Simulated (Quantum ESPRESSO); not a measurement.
**Run report: MnIr, geometry relaxation (part 1 of 2)**

- system: MnIr (2 atoms in the cell)
- method: Kohn-Sham DFT of a periodic cell, PBEsol, GBRV 1.5 PBEsol, spin-polarised (Quantum ESPRESSO 7.5)

The structure derives from a Materials Project entry.

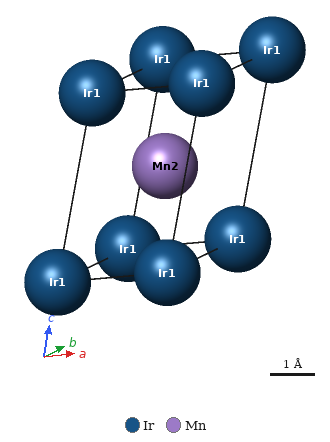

Fig. 1: The structure as given in the input (spheres-only view of the reduced cell, seen at an oblique angle; atoms are numbered from 1 in the order of the input). An atom can appear more than once, as a periodic image.

## Input
```
&CONTROL
  calculation = 'relax'
  prefix = 'pwscf'
  outdir = './tmp'
  pseudo_dir = './pseudo'
  tprnfor = .true.
  tstress = .true.
  disk_io = 'low'
  nstep = 40
  forc_conv_thr = 0.0004
  etot_conv_thr = 1d-05
/
&SYSTEM
  ibrav = 0
  celldm(1) = 8
  nat = 2
  ntyp = 2
  ecutwfc = 45
  ecutrho = 360
  nbnd = 25
  occupations = 'smearing'
  smearing = 'fd'
  degauss = 0.00367493
  nspin = 2
  starting_magnetization(1) = 0.04
  starting_magnetization(2) = 0.2667
/
&ELECTRONS
  conv_thr = 4d-10
  electron_maxstep = 120
  mixing_beta = 0.3
/
&IONS
  ion_dynamics = 'bfgs'
/
ATOMIC_SPECIES
Ir   192.2170 ir_pbesol_v1.2.uspp.F.UPF
Mn    54.9380 mn_pbesol_v1.5.uspp.F.UPF
CELL_PARAMETERS alat
  0.3165035756438   0.1869052996088   1.0015221111528
 -0.3092776761791   0.1743896745714   1.0015221111528
 -0.0072258994883  -0.3612949742039   1.0015221111528
ATOMIC_POSITIONS crystal
Ir     0.0000000000    0.0000000000    0.0000000000
Mn     0.5000000000    0.5000000000    0.5000000000
K_POINTS automatic
5 5 5 0 0 0
```

Hardware: 2 threads of Arm Neoverse V2, 24 GiB of memory available, shared host.

Command:
```bash
OMP_NUM_THREADS=1 mpirun -n 2 pw.x -nk 2 -in pw.in > pw.out
```

## Log
```
This program is part of the open-source Quantum ESPRESSO suite
     for quantum simulation of materials; please cite
         "P. Giannozzi et al., J. Phys.:Condens. Matter 21 395502 (2009);
         "P. Giannozzi et al., J. Phys.:Condens. Matter 29 465901 (2017);
         "P. Giannozzi et al., J. Chem. Phys. 152 154105 (2020);
          URL
     in publications or presentations arising from this work. More details at

     Message from routine setup:
     using ibrav=0 with symmetry is DISCOURAGED, use correct ibrav instead

     K-points division:     npool     =       2
     Subspace diagonalization in iterative solution of the eigenvalue problem:
     a serial algorithm will be used

     G-vector sticks info
     --------------------
     sticks:   dense  smooth     PW     G-vecs:    dense   smooth      PW
     Sum        1171     585    199                20053     7107    1451

     Using Slab Decomposition

     bravais-lattice index     =            0
     lattice parameter (alat)  =       8.0000  a.u.
     unit-cell volume          =     173.8331 (a.u.)^3
     number of atoms/cell      =            2
     number of atomic types    =            2
     number of electrons       =        30.00
     number of Kohn-Sham states=           25
     kinetic-energy cutoff     =      45.0000  Ry
     charge density cutoff     =     360.0000  Ry
     scf convergence threshold =      4.0E-10
     mixing beta               =       0.3000
     number of iterations used =            8  plain     mixing
     energy convergence thresh.=      1.0E-05
     force convergence thresh. =      4.0E-04
     Exchange-correlation= SLA  PW   PSX  PSC
                           (   1   4  10   8   0   0   0)
     nstep                     =           40

     celldm(1)=   8.000000  celldm(2)=   0.000000  celldm(3)=   0.000000
     celldm(4)=   0.000000  celldm(5)=   0.000000  celldm(6)=   0.000000

     crystal axes: (cart. coord. in units of alat)
               a(1) = (   0.316504   0.186905   1.001522 )
               a(2) = (  -0.309278   0.174390   1.001522 )
               a(3) = (  -0.007226  -0.361295   1.001522 )

     reciprocal axes: (cart. coord. in units 2 pi/alat)
               b(1) = (  1.580182  0.891004  0.332827 )
               b(2) = ( -1.617101  0.954949  0.332827 )
               b(3) = (  0.036919 -1.845953  0.332827 )

     PseudoPot. # 1 for Ir read from file:
     ir_pbesol_v1.2.uspp.F.UPF
     Pseudo is Ultrasoft + core correction, Zval = 15.0
     Generated by new atomic code, or converted to UPF format
     Using radial grid of  983 points,  7 beta functions with:
                l(1) =   0
                l(2) =   0
                l(3) =   1
                l(4) =   1
                l(5) =   1
                l(6) =   2
                l(7) =   2
     Q(r) pseudized with  8 coefficients,  rinner =    1.400   1.400   1.400
                                                       1.400   1.400

     PseudoPot. # 2 for Mn read from file:
     mn_pbesol_v1.5.uspp.F.UPF
     Pseudo is Ultrasoft + core correction, Zval = 15.0
     Generated by new atomic code, or converted to UPF format
     Using radial grid of  859 points,  6 beta functions with:
                l(1) =   0
                l(2) =   0
                l(3) =   1
                l(4) =   1
                l(5) =   2
                l(6) =   2
     Q(r) pseudized with  8 coefficients,  rinner =    0.950   0.950   0.950
                                                       0.950   0.950

     atomic species   valence    mass     pseudopotential
     Ir               15.00   192.21700     Ir( 1.00)
     Mn               15.00    54.93800     Mn( 1.00)

     Starting magnetic structure
     atomic species   magnetization
     Ir              0.040
     Mn              0.267

      2 Sym. Ops., with inversion, found

   Cartesian axes

     site n.     atom                  positions (alat units)
         1        Ir     tau(   1) = (   0.0000000   0.0000000   0.0000000  )
         2        Mn     tau(   2) = (  -0.0000000  -0.0000000   1.5022832  )

     number of k points=    63  Fermi-Dirac smearing, width (Ry)=  0.0037
                       cart. coord. in units 2pi/alat
        k(    1) = (   0.0000000   0.0000000   0.0000000), wk =   0.0080000
        k(    2) = (   0.0073838  -0.3691905   0.0665653), wk =   0.0160000
        k(    3) = (   0.0147676  -0.7383811   0.1331307), wk =   0.0160000
        k(    4) = (  -0.3234203   0.1909898   0.0665653), wk =   0.0160000
        k(    5) = (  -0.3160365  -0.1782007   0.1331307), wk =   0.0160000
        k(    6) = (  -0.3086527  -0.5473912   0.1996960), wk =   0.0160000
        k(    7) = (  -0.3381879   0.9293709  -0.0665653), wk =   0.0160000
        k(    8) = (  -0.3308041   0.5601804   0.0000000), wk =   0.0160000
        k(    9) = (  -0.6468406   0.3819797   0.1331307), wk =   0.0160000
        k(   10) = (  -0.6394568   0.0127891   0.1996960), wk =   0.0160000
        k(   11) = (  -0.6320730  -0.3564014   0.2662614), wk =   0.0160000
        k(   12) = (  -0.6616082   1.1203608   0.0000000), wk =   0.0160000
        k(   13) = (  -0.6542244   0.7511702   0.0665653), wk =   0.0160000
        k(   14) = (   0.3160365   0.1782007   0.0665653), wk =   0.0160000
        k(   15) = (   0.3234203  -0.1909898   0.1331307), wk =   0.0160000
        k(   16) = (   0.3308041  -0.5601804   0.1996960), wk =   0.0160000
        k(   17) = (   0.3012689   0.9165818  -0.0665653), wk =   0.0160000
        k(   18) = (   0.3086527   0.5473912   0.0000000), wk =   0.0160000
        k(   19) = (  -0.0073838   0.3691905   0.1331307), wk =   0.0160000
        k(   20) = (  -0.0000000   0.0000000   0.1996960), wk =   0.0160000
        k(   21) = (   0.0073838  -0.3691905   0.2662614), wk =   0.0160000
        k(   22) = (  -0.0221514   1.1075716   0.0000000), wk =   0.0160000
        k(   23) = (  -0.0147676   0.7383811   0.0665653), wk =   0.0160000
        k(   24) = (  -0.3308041   0.5601804   0.1996960), wk =   0.0160000
        k(   25) = (  -0.3234203   0.1909898   0.2662614), wk =   0.0160000
        k(   26) = (  -0.3160365  -0.1782007   0.3328267), wk =   0.0160000
        k(   27) = (  -0.3455717   1.2985615   0.0665653), wk =   0.0160000
        k(   28) = (  -0.3381879   0.9293709   0.1331307), wk =   0.0160000
        k(   29) = (   0.9628771  -0.2037790  -0.0665653), wk =   0.0160000
        k(   30) = (   0.9702609  -0.5729695   0.0000000), wk =   0.0160000
        k(   31) = (   0.9776447  -0.9421601   0.0665653), wk =   0.0160000
        k(   32) = (   0.9481095   0.5346021  -0.1996960), wk =   0.0160000
        k(   33) = (   0.9554933   0.1654116  -0.1331307), wk =   0.0160000
        k(   34) = (   0.6394568  -0.0127891   0.0000000), wk =   0.0160000
        k(   35) = (   0.6468406  -0.3819797   0.0665653), wk =   0.0160000
        k(   36) = (   0.6542244  -0.7511702   0.1331307), wk =   0.0160000
        k(   37) = (   0.6246892   0.7255920  -0.1331307), wk =   0.0160000
        k(   38) = (   0.6320730   0.3564014  -0.0665653), wk =   0.0160000
        k(   39) = (   0.6320730   0.3564014   0.1331307), wk =   0.0160000
        k(   40) = (   0.6394568  -0.0127891   0.1996960), wk =   0.0160000
        k(   41) = (   0.6468406  -0.3819797   0.2662614), wk =   0.0160000
        k(   42) = (   0.6173053   1.0947825   0.0000000), wk =   0.0160000
        k(   43) = (   0.6246892   0.7255920   0.0665653), wk =   0.0160000
        k(   44) = (   0.3086527   0.5473912   0.1996960), wk =   0.0160000
        k(   45) = (   0.3160365   0.1782007   0.2662614), wk =   0.0160000
        k(   46) = (   0.3234203  -0.1909898   0.3328267), wk =   0.0160000
        k(   47) = (   0.2938851   1.2857723   0.0665653), wk =   0.0160000
        k(   48) = (   0.3012689   0.9165818   0.1331307), wk =   0.0160000
        k(   49) = (  -0.0147676   0.7383811   0.2662614), wk =   0.0160000
        k(   50) = (  -0.0073838   0.3691905   0.3328267), wk =   0.0160000
        k(   51) = (  -0.0000000   0.0000000   0.3993921), wk =   0.0160000
        k(   52) = (  -0.0295352   1.4767622   0.1331307), wk =   0.0160000
        k(   53) = (  -0.0221514   1.1075716   0.1996960), wk =   0.0160000
        k(   54) = (   1.2789136  -0.0255783   0.0000000), wk =   0.0160000
        k(   55) = (   1.2862974  -0.3947688   0.0665653), wk =   0.0160000
        k(   56) = (   1.2936812  -0.7639594   0.1331307), wk =   0.0160000
        k(   57) = (   1.2641459   0.7128028  -0.1331307), wk =   0.0160000
        k(   58) = (   1.2715297   0.3436123  -0.0665653), wk =   0.0160000
        k(   59) = (   0.9554933   0.1654116   0.0665653), wk =   0.0160000
        k(   60) = (   0.9628771  -0.2037790   0.1331307), wk =   0.0160000
        k(   61) = (   0.9702609  -0.5729695   0.1996960), wk =   0.0160000
        k(   62) = (   0.9407256   0.9037927  -0.0665653), wk =   0.0160000
        k(   63) = (   0.9481095   0.5346021   0.0000000), wk =   0.0160000

     Dense  grid:    20053 G-vectors     FFT dimensions: (  54,  54,  54)

     Smooth grid:     7107 G-vectors     FFT dimensions: (  40,  40,  40)

     Check: negative core charge=   -0.000012
     Generating pointlists ...
     new r_m :   0.2532 (alat units)  2.0257 (a.u.) for type    1
     new r_m :   0.2532 (alat units)  2.0257 (a.u.) for type    2

     Initial potential from superposition of free atoms

     starting charge      28.9999, renormalised to      30.0000

     negative rho (up, down):  1.920E-01 1.775E-01
     Starting wfcs are   25 randomized atomic wfcs

     Self-consistent Calculation

     iteration #  1     ecut=    45.00 Ry     beta= 0.30
     Davidson diagonalization with overlap
     ethr =  1.00E-02,  avg # of iterations =  5.4

     negative rho (up, down):  1.718E-01 1.619E-01

     total energy              =    -392.46691561 Ry
     estimated scf accuracy    <       2.22953380 Ry

     total magnetization       =     1.90 Bohr mag/cell
     absolute magnetization    =     2.22 Bohr mag/cell

     iteration #  2     ecut=    45.00 Ry     beta= 0.30
     Davidson diagonalization with overlap
     ethr =  7.43E-03,  avg # of iterations =  1.4

     negative rho (up, down):  1.712E-01 1.628E-01

     total energy              =    -392.34874771 Ry
     estimated scf accuracy    <       1.82062896 Ry

     total magnetization       =     2.18 Bohr mag/cell
     absolute magnetization    =     2.30 Bohr mag/cell

     iteration #  3     ecut=    45.00 Ry     beta= 0.30
     Davidson diagonalization with overlap
     ethr =  6.07E-03,  avg # of iterations =  1.0

     negative rho (up, down):  1.637E-01 1.575E-01

     total energy              =    -392.53729370 Ry
     estimated scf accuracy    <       3.14846775 Ry

     total magnetization       =     1.89 Bohr mag/cell
     absolute magnetization    =     2.14 Bohr mag/cell

     iteration #  4     ecut=    45.00 Ry     beta= 0.30
     Davidson diagonalization with overlap
     ethr =  6.07E-03,  avg # of iterations =  1.1

     negative rho (up, down):  1.599E-01 1.552E-01

     total energy              =    -392.73038972 Ry
     estimated scf accuracy    <       0.02545992 Ry

     total magnetization       =     2.47 Bohr mag/cell
     absolute magnetization    =     2.59 Bohr mag/cell
```

Time and hardware: the PBEsol relaxation behind this (2 atoms in its input) took 82 s on 2 MPI ranks of Arm Neoverse V2. The machine was shared with other jobs, which can slow a run.
